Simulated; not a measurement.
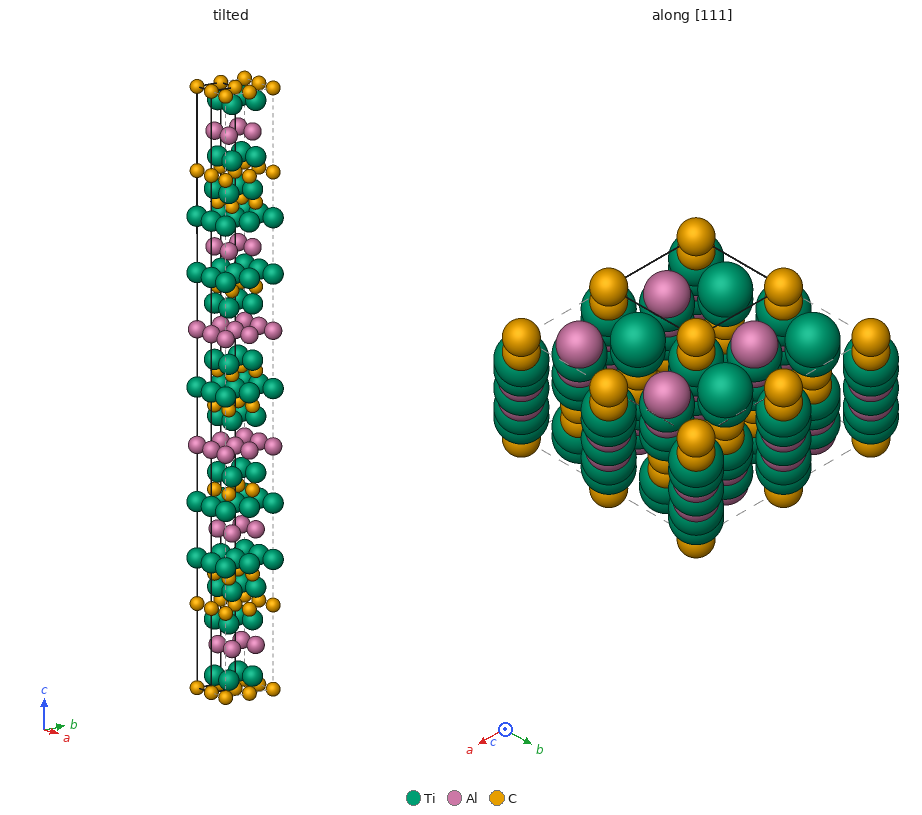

The figure gives a spheres-only picture of the atoms, viewed slightly off an axis and along [111]. Solid lines give the conventional unit cell, repeated here 2×2×1 times. Cell: a = 2.986 Å, b = 2.986 Å, c = 47.164 Å, α = 90.00°, β = 90.00°, γ = 120.00°.

What does the picture show?

Its composition is Ti₅Al₂C₃. Space group R-3m (No. 166), lattice rhombohedral (trigonal R). Counting shared atoms by their share gives 15 Ti, 6 Al, 9 C, or 30 atoms.

The starting point was a structure listed in the Materials Project. The cell was then strained or its atoms displaced on purpose. It was set up as input for a calculation with the program.

Time and hardware: the PBEsol fixed-volume relaxation behind this was stopped at its time limit after 6.4 min of wall time on 2 threads of Intel Xeon at 2.5 GHz (Skylake/Cascade Lake). Shared host; development build.
